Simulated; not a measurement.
Read the following structure.

```cif
data_structure
_symmetry_space_group_name_H-M 'P 1'
_symmetry_Int_Tables_number 1
_cell_length_a 4.1010
_cell_length_b 4.1010
_cell_length_c 4.9856
_cell_angle_alpha 90.000
_cell_angle_beta 90.000
_cell_angle_gamma 120.000
_cell_volume 72.62
loop_
_atom_site_label
_atom_site_type_symbol
_atom_site_fract_x
_atom_site_fract_y
_atom_site_fract_z
_atom_site_occupancy
Al1 Al 0.00000 0.00000 0.00000 1
Al2 Al 0.33333 0.66667 0.35171 1
Al3 Al 0.66667 0.33333 0.64829 1
Cu1 Cu 0.33333 0.66667 0.84284 1
Cu2 Cu 0.66667 0.33333 0.15716 1
```

Say what kind of structure these coordinates give.

The solid is Al3Cu2. The atoms follow space group P-3m1 (No. 164); the Bravais lattice is primitive hexagonal. With Z = 1, the cell contains 3 Al, 2 Cu. By contacts within bonding range, the coordination numbers are Al 6 to 8 (mean 7.3) and Cu 8. Some metal-metal contacts may not be counted.

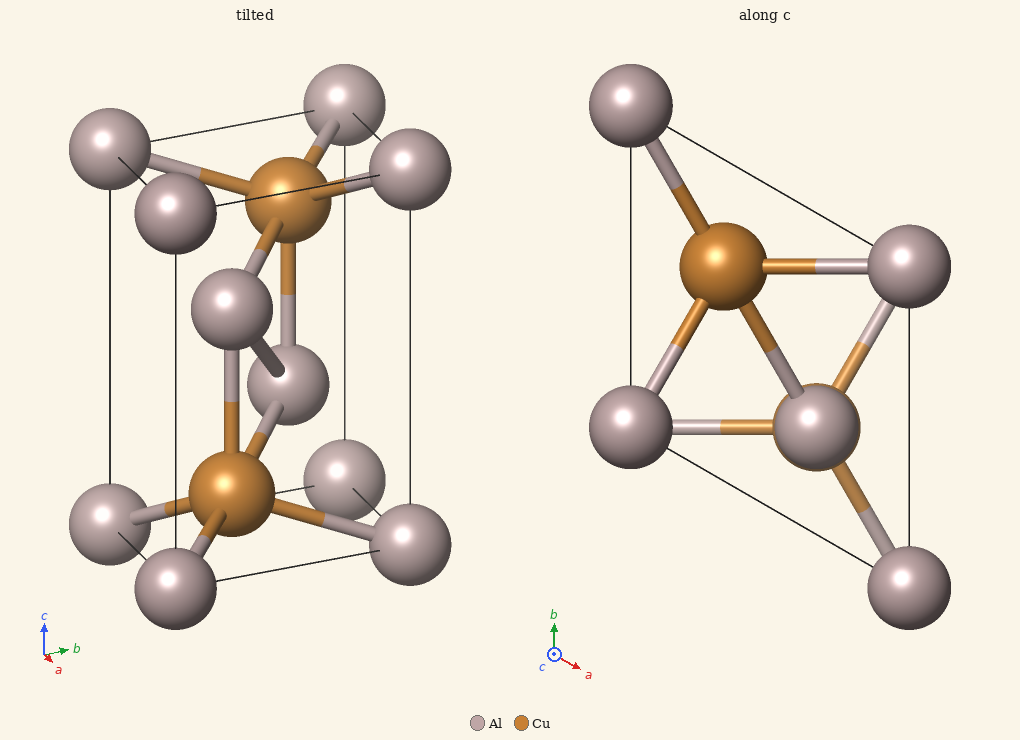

An orthographic ball-and-stick view of the structure, slightly off an axis and along the c axis. Lines trace the edges of the conventional unit cell. Colours: aluminium light grey, copper orange.

The initial geometry was a structure listed in the Materials Project. The atoms were relaxed in a fixed cell with DFT PBEsol, scalar-relativistic, plane waves, PAW.

Cost: a run of the PBEsol elastic-constant calculation behind this (5 atoms in its input) needed 15 min (wall time) on one thread of Arm Neoverse V2, with a peak memory of 0.83 GiB. The command was `dft run input.yaml --threads 1 --pin off --max-ram 3072MiB --backend cpu --events-out ev --progress --plain --runs-dir out`. The host was shared, and the program was a development build.
